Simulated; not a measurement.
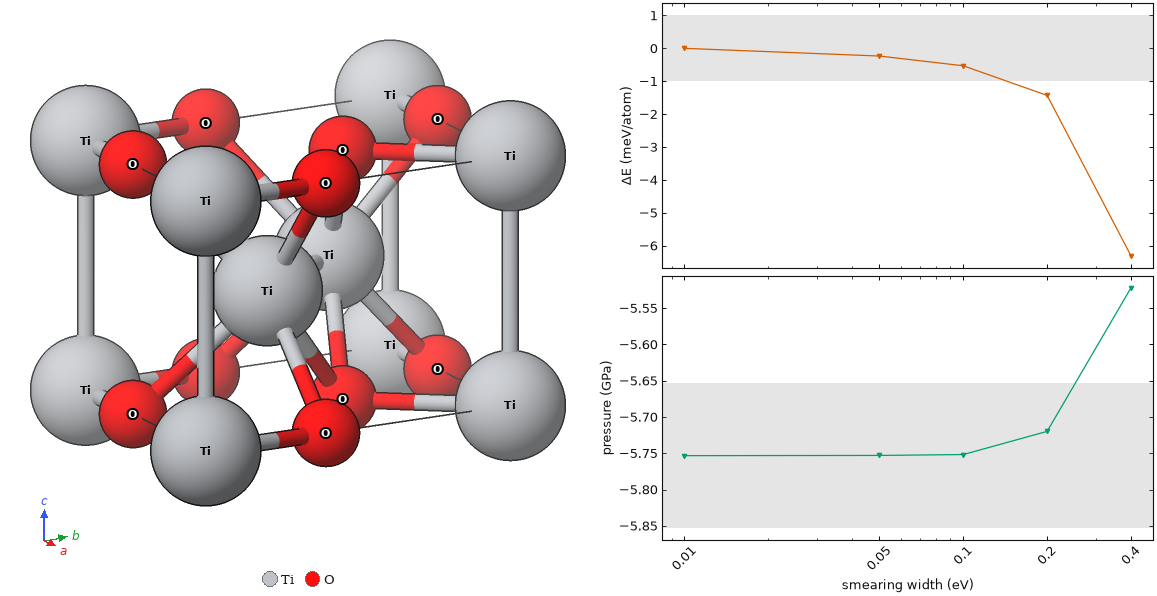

Beside the plot: the structure in its conventional cell.

Convergence test: the smearing width is varied and all else is held.
TiO (P-62m, 6 atoms in the cell); DFT PBEsol, scalar-relativistic, plane waves, PAW; cutoff 420 eV, 6×6×6 k-mesh, Gaussian smearing.
ΔE is the free energy less its value at the smallest setting, 0.01 eV.
Dashed lines or grey bands mark the tolerance: 1 meV/atom and 0.1 GPa.

Question: From which setting is the free energy converged to 1 meV/atom?

Answer: The free energy is within 1 meV/atom of the smallest setting's value from 0.1 eV down. It is off by −6.3 meV/atom at 0.4 eV and −1.4 meV/atom at 0.2 eV. The free energy falls with the width because it holds the −TS term of the fractional occupations.

Question: And the pressure, to 0.1 GPa?

Answer: The pressure is within 0.1 GPa of the smallest setting's value from 0.2 eV down. It is −5.52 GPa at 0.4 eV and −5.75 GPa at 0.01 eV.

Run times: 5 timed runs behind this (PBEsol single point; inputs of 6 atoms) took 8.7 to 10 s of wall time each (median 8.9 s), on one thread of Intel Xeon at 2.5 GHz (Skylake/Cascade Lake). The hosts were shared with other jobs. The program was a development build.
